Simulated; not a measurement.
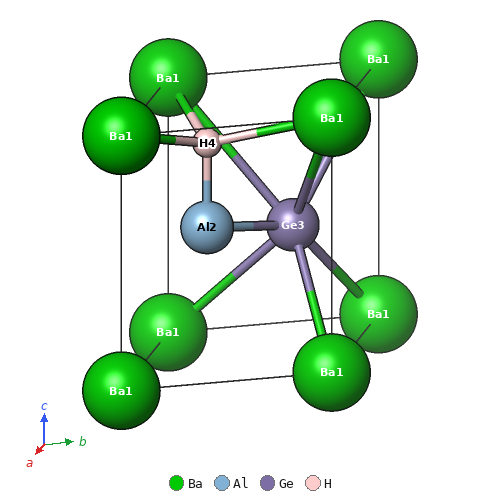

The system is BaAlGeH (P3m1, No. 156; 4 atoms in the cell); the picture shows the reference structure. The energy is mapped over volume and the cell's shape. The first coordinate is: volume per atom; the second: c/a of the conventional cell. Nothing is relaxed (fractional coordinates fixed). The grid has 7 × 7 points. Points are written as (first, second). Energies: meV/atom, counted from the lowest grid point. All numbers below come from DFT PBE, scalar-relativistic, plane waves, PAW. Settings: cutoff 520 eV, k-mesh 9×9×6 in the order of the run's cell vectors, gaussian smearing 0.05 eV, no spin polarisation.

Its coordinates:

```xyz
4
Lattice="4.3714 0.0000 0.0000 -2.1857 3.7858 0.0000 0.0000 0.0000 5.2416" Properties=species:S:1:pos:R:3 pbc="T T T"
Ba    0.0000    0.0000    0.0006
Al    2.1857    1.2619    2.8354
Ge    0.0000    2.5238    2.3641
H     2.1857    1.2619    4.5748
```

Range: volume per atom from 19.08 to 24.29 Å³; c/a of the conventional cell from 1.000 to 1.438.

Predict the map.

The lowest grid point is at (21.69 Å³, 1.199). It is the only kind of minimum in the scanned range. The highest grid point, (19.08 Å³, 1.438), lies 227 meV/atom above the lowest. Round the minimum the valley is somewhat tilted: raising volume per atom shifts the best value of c/a of the conventional cell upwards (coupling k₁₂/√(k₁₁k₂₂) about −0.2).

| c/a of the conventional cell ↓, volume per atom → | 19.08 | 19.95 | 20.82 | 21.69 | 22.55 | 23.42 | 24.29 |
| --- | --- | --- | --- | --- | --- | --- | --- |
| 1.438 | 227 | 172 | 134 | 112 | 102 | 101 | 109 |
| 1.354 | 142 | 94 | 65 | 50 | 46 | 52 | 66 |
| 1.274 | 86 | 46 | 22 | 12 | 14 | 25 | 43 |
| 1.199 | 61 | 25 | 6 | 0 | 5 | 19 | 40 |
| 1.129 | 65 | 32 | 16 | 12 | 19 | 35 | 57 |
| 1.062 | 99 | 67 | 52 | 49 | 57 | 73 | 95 |
| 1.000 | 162 | 130 | 115 | 111 | 118 | 133 | 154 |

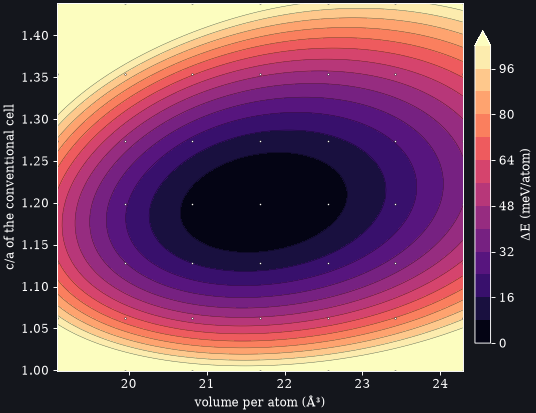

The picture shows filled contours, dots at the grid points, one colour for all values above the top of the scale. Between grid points the surface is interpolated.

Each point was launched as `dft run input.yaml --threads 1 --pin off --max-ram 2048MiB --backend cpu --events-out ev --progress --plain --runs-dir out`. Time for the 49 points that were run: 11 min on 1 thread of Arm Neoverse V2 (shared host).
